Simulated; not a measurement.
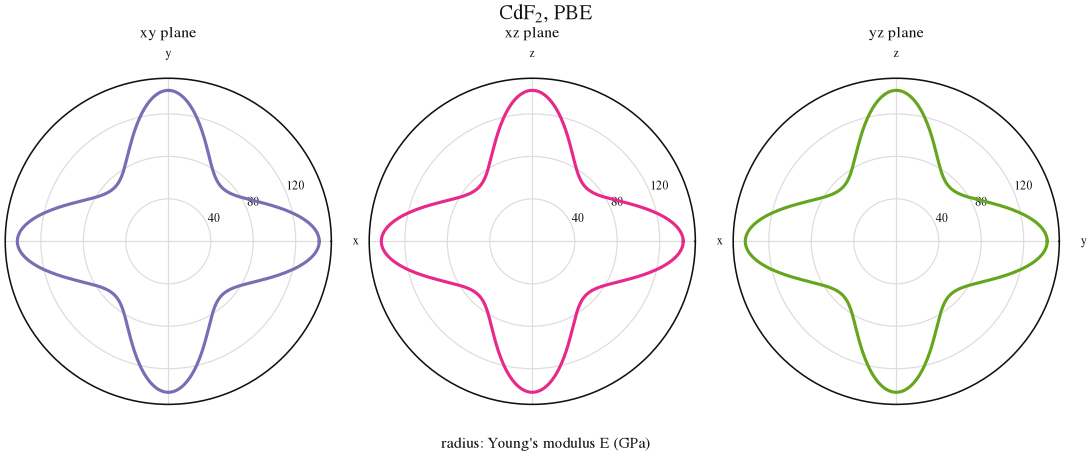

Plotted: Young's modulus as a function of direction in the xy, xz and yz planes for CdF₂, space group Fm-3m (No. 225).

The given structure:
```
CELL_PARAMETERS angstrom
0.00000 2.69400 2.69400
2.69400 0.00000 2.69400
2.69400 2.69400 0.00000
ATOMIC_POSITIONS crystal
Cd 0.00000 0.00000 0.00000
F 0.75000 0.75000 0.75000
F 0.25000 0.25000 0.25000
```

How it was computed, with an electronic-structure code: plane-wave DFT, no spin polarisation; elastic constants in Voigt order on the axes of the given cell. Level: PBE.

k mesh 7×7×7; occupations fixed; potentials built-in PAW; wave cutoff 420 eV; density cutoff 1680 eV; program settings xc grid level 2, xc grid task forces.

Between which limits does E lie over all directions?

Over all directions E runs from 61 to 142 GPa, a ratio of 2.3.

What is E along the Cartesian axes and along their diagonal?

E is 142 GPa along x, y and z alike, and 61 GPa along the body diagonal x + y + z.

Keep in mind: cell stressed by over 3 GPa.

Time and hardware: the PBE elastic-constant run behind this (3 atoms in its input) took 15 s of wall time on 2 threads of Intel Xeon Platinum 8259CL (Skylake/Cascade Lake), with a peak memory of 0.42 GiB. The host was shared, and the program was a development build.
